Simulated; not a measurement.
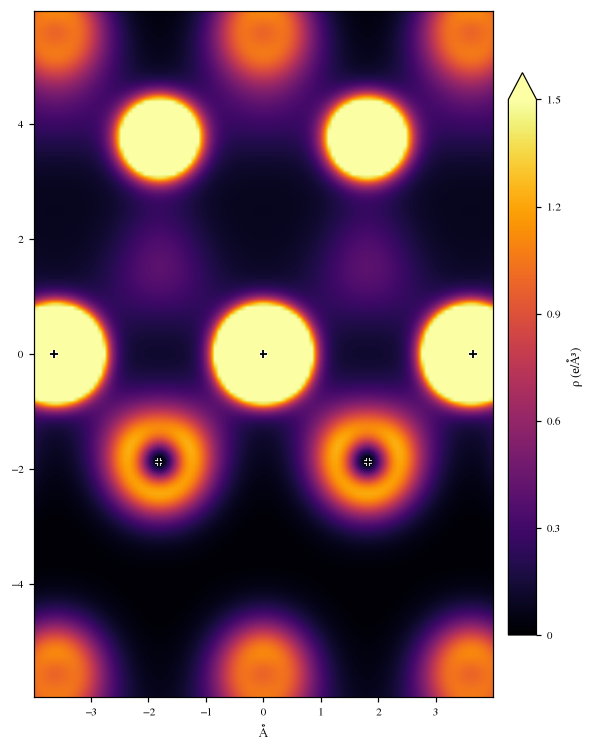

The valence charge density (pseudo) on a plane through atoms (crosses mark nuclei in the plane).

These are results of an electronic-structure code, Kohn-Sham DFT of a periodic cell, r2SCAN, built-in PAW, not measurements.

Candidates:
A. HfS₃, a = 5.20 Å, b = 3.65 Å, c = 9.29 Å, α = 90.00°, β = 97.56°, γ = 90.00°. Space group P2₁/m; a cell that goes back to a database of computed crystals (as listed there, or changed since), not necessarily the ambient phase; not relaxed (largest force 0.4 eV/Å); computed pressure about −3 GPa in this cell.
B. Al₂O₃, a = 4.80 Å, b = 4.80 Å, c = 13.39 Å, α = 90.00°, β = 90.00°, γ = 120.00°. Space group R-3; a cell that goes back to a database of computed crystals (as listed there, or changed since), not necessarily the ambient phase.

### Which candidate gave the map?

Candidate A: HfS₃ on the (101) plane of the conventional cell, which holds Hf and S. Hf–S (2.62 Å): ρ is about 0.4 e/Å³ halfway.

Wall time of the runs: r2SCAN band structure (10 atoms), 12 s on 4 threads of Arm Neoverse V2; r2SCAN single point (8 atoms), 16 s on 4 threads of Arm Neoverse V1. This isn't a like-for-like benchmark. The hosts were shared with other jobs. The program was a development build.
